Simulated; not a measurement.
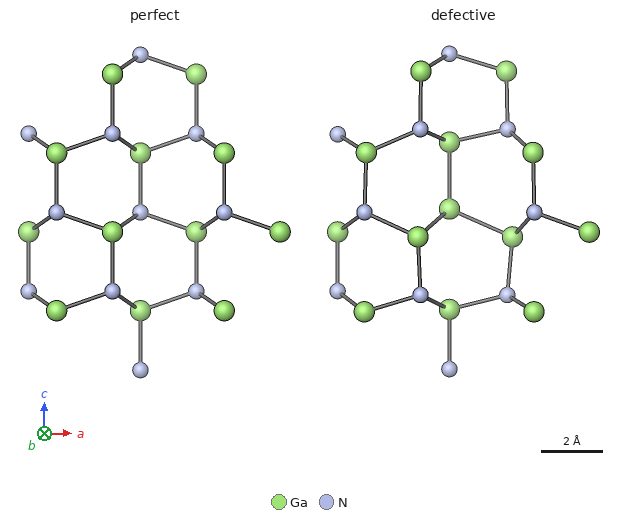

Left: perfect GaN. Right: the same region with one point defect, after relaxing the atoms in a supercell of 72 sites. The picture is a ball-and-stick view of the atoms within 5.4 Å of one point, in a slice 3.4 Å thick across the line of sight, seen along the b axis.

The calculation used an electronic-structure code, DFT PBE, scalar-relativistic, plane waves, PAW. (plane-wave cutoff 420 eV; k-point mesh 1 × 1 × 1; occupations gaussian; smearing width 0.01 eV; collinear spin) The cell is small and the k-mesh coarse, so the numbers are rough. A uniform background neutralises the charged cell. The axes drawn are those of the host's conventional cell.

### What kind of defect was made?

A nitrogen atom is replaced by gallium.

The charge state of the cell is −1.

### How does the lattice respond?

In the host the N atom has 4 Ga at 1.97 to 1.98 Å; the Ga atom ends with 4 Ga at 2.23 to 2.29 Å. Of the host's atoms, a gallium atom moves furthest from its site, by 0.36 Å. The Ga atom itself moves about 0.11 Å from where it was put, the exact value depending on how a shift of the host is counted. The cell's net moment is 3.00 μB.

Wall-clock times with 72 atoms in the input, where recorded: PBE single point, 7.6 s; PBE relaxation, 58 s. They ran on 4 threads of Arm Neoverse V2. Each time covers all that its run computed. The machines were shared, and the program was a development build.
